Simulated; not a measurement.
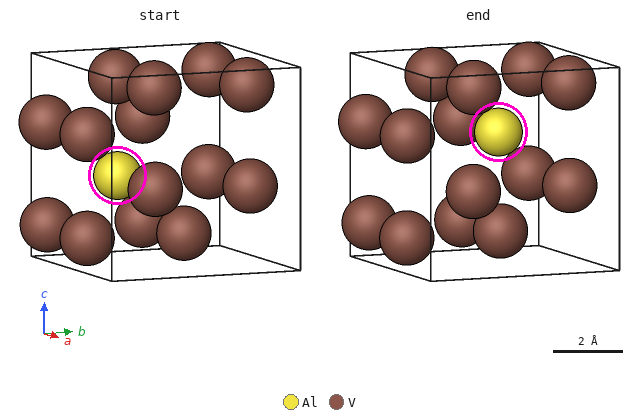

The two relaxed end points of a path for a defect cell of composition AlV14 (15 atoms in the cell). The picture is a spheres-only view of the simulation cell (origin moved), seen slightly off an axis. The moving atom is ringed, with any periodic copies.

The calculation used DFT PBE, scalar-relativistic, plane waves, PAW.

The input:
```yaml
crystal:
  lattice:
    - [5.9943502986, 0.0, 0.0]
    - [0.0, 5.9943502986, 0.0]
    - [0.0, 0.0, 5.9943502986]
  atoms:
    - { symbol: Al, position: [0.00983907, 0.00983907, 0.00983907] }
    - { symbol: V, position: [0.4960867553, 0.0024349319, 0.0024349319] }
    - { symbol: V, position: [0.0024349319, 0.4960867553, 0.0024349319] }
    - { symbol: V, position: [0.0024349319, 0.0024349319, 0.4960867553] }
    - { symbol: V, position: [0.5029538427, 0.5029538427, -0.0066700562] }
    - { symbol: V, position: [0.5029538427, -0.0066700562, 0.5029538427] }
    - { symbol: V, position: [0.74376163, 0.2566029327, 0.2566029327] }
    - { symbol: V, position: [-0.0066700562, 0.5029538427, 0.5029538427] }
    - { symbol: V, position: [0.2566029327, 0.74376163, 0.2566029327] }
    - { symbol: V, position: [0.2566029327, 0.2566029327, 0.74376163] }
    - { symbol: V, position: [0.4902209616, 0.4902209616, 0.4902209616] }
    - { symbol: V, position: [0.7448701821, 0.7448701821, 0.2537552752] }
    - { symbol: V, position: [0.7448701821, 0.2537552752, 0.7448701821] }
    - { symbol: V, position: [0.2537552752, 0.7448701821, 0.7448701821] }
    - { symbol: V, position: [0.7492825851, 0.7492825851, 0.7492825851] }
basis:
  ecutwfc: 420
  xc_grid: 2
kpoints:
  mp_grid: { grid: [4, 4, 4], shift: [0.5, 0.5, 0.5] }
hamiltonian:
  xc: pbe
scf:
  occupations: { method: gaussian, width: 0.1 }
output:
  forces: true
neb:
  images: 5
  f_tol: 0.05
  max_iterations: 70
  order_check: false
  final_atoms:
    - { symbol: Al, position: [0.2401609283, 0.2401609283, 0.2401609283] }
    - { symbol: V, position: [0.5062383292, -0.006602896, -0.006602896] }
    - { symbol: V, position: [-0.006602896, 0.5062383292, -0.006602896] }
    - { symbol: V, position: [-0.006602896, -0.006602896, 0.5062383292] }
    - { symbol: V, position: [0.5051297872, 0.5051297872, -0.0037552547] }
    - { symbol: V, position: [0.5051297872, -0.0037552547, 0.5051297872] }
    - { symbol: V, position: [0.7539132623, 0.2475650396, 0.2475650396] }
    - { symbol: V, position: [-0.0037552547, 0.5051297872, 0.5051297872] }
    - { symbol: V, position: [0.2475650396, 0.7539132623, 0.2475650396] }
    - { symbol: V, position: [0.2475650396, 0.2475650396, 0.7539132623] }
    - { symbol: V, position: [0.5007174115, 0.5007174115, 0.5007174115] }
    - { symbol: V, position: [0.7470461696, 0.7470461696, 0.2566700625] }
    - { symbol: V, position: [0.7470461696, 0.2566700625, 0.7470461696] }
    - { symbol: V, position: [0.2566700625, 0.7470461696, 0.7470461696] }
    - { symbol: V, position: [0.7597790602, 0.7597790602, 0.7597790602] }
```

Launched with:
```bash
dft run input.yaml --threads 4 --pin off --max-ram 8192MiB --backend cpu --events-out ev --progress --plain --runs-dir out
```

Question: What barrier does the band find between them, and by what path?

Answer: The two ends have the same energy, and the highest point, image 3, lies 0.83 eV above the start. The Al atom travels furthest, 2.39 Å from end to end, along [1 1 1], on a straight line. At the highest image its nearest neighbour (V) is 2.57 Å away, against 2.63 Å at the start, and the surrounding atoms stand up to 0.07 Å off the mean of their end positions. The band converged in 3 iterations. The largest component of the band force went from 0.72 to 0.041 eV/Å. The climbing image converged on the top of the path. Its curvatures weren't checked.

Energies of the converged images:

```json
{"image": "0", "path (Å)": "0.00", "E (eV)": "0.000"}
{"image": "1", "path (Å)": "0.40", "E (eV)": "0.229"}
{"image": "2", "path (Å)": "0.80", "E (eV)": "0.640"}
{"image": "3", "path (Å)": "1.20", "E (eV)": "0.830"}
{"image": "4", "path (Å)": "1.60", "E (eV)": "0.640"}
{"image": "5", "path (Å)": "2.00", "E (eV)": "0.229"}
{"image": "6", "path (Å)": "2.39", "E (eV)": "0.000"}
```

The geometry at the top of the path:

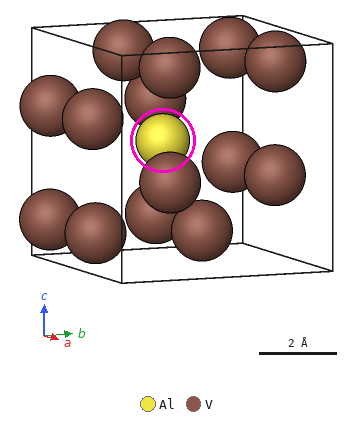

Limits of the set-up: the periodic images lie only 6.0 Å apart, so the values are limited by the cell's size.

Run time: the PBE path search behind this (15 atoms in its input) took 9.9 min of wall time on 4 threads of Intel Xeon at 2.7 GHz, with a peak memory of 3.3 GiB. The host was shared, and the program was a development build.
